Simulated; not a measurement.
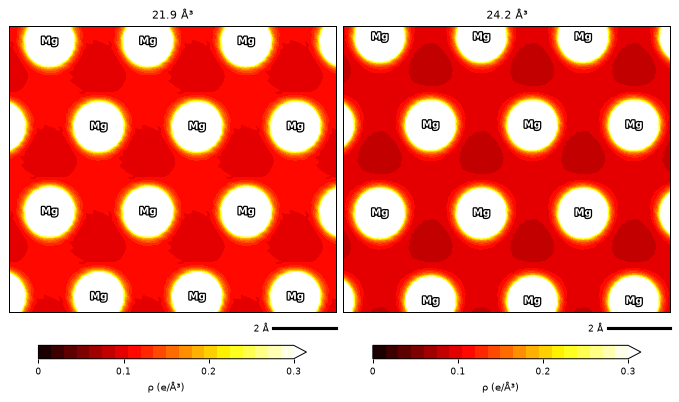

Mg. The valence charge density (pseudo) of cells scaled evenly to different volumes (given per atom above each panel), on the (001) plane of each (indices in the axes of the cell below), at one length scale and on one colour scale.

These are results of an electronic-structure code, DFT, PBE, PAW with the program's default frozen-core files, scalar-relativistic, not measurements.

The density is the valence pseudo-density of a PAW calculation; it isn't the true density close to the nuclei.

The largest cell:

```xyz
2
Lattice="3.2515 0.0000 0.0000 -1.6258 2.8159 0.0000 0.0000 0.0000 5.2789" Properties=species:S:1:pos:R:3 pbc="T T T"
Mg    0.0000    1.8773    1.3197
Mg    1.6258    0.9386    3.9592
```

| volume (Å³/atom) | Mg–Mg contact in the plane (Å) | ρ at its midpoint (e/Å³) | pressure (GPa) | 
| --- | --- | --- | --- |
| 21.85 | 3.144 | 0.104 | 1.9 | 
| 23.00 | 3.199 | ? | ? | 
| 24.17 | 3.252 | 0.094 | −1.7 | 

Estimate the missing row, and compare with the calculation.

Over the known rows ln ρ falls by 0.94 per Å of Mg–Mg distance (the line through the two), which gives 0.099 e/Å³ at 3.199 Å; the calculation gives 0.098 e/Å³. For the pressure, a straight line in volume between the neighbouring rows gives 0.1 GPa; the calculation gives −0.1.

Time and hardware: 3 timed runs behind this (inputs of 2 atoms) took 1.6 s of wall time each, on one thread of Intel Xeon 6975P-C (Granite Rapids). Launch command: `dft run input.yaml --threads 1 --pin off --max-ram 3072MiB --backend cpu --events-out ev --progress --plain --runs-dir out`. The hosts were shared, and the program was a development build.
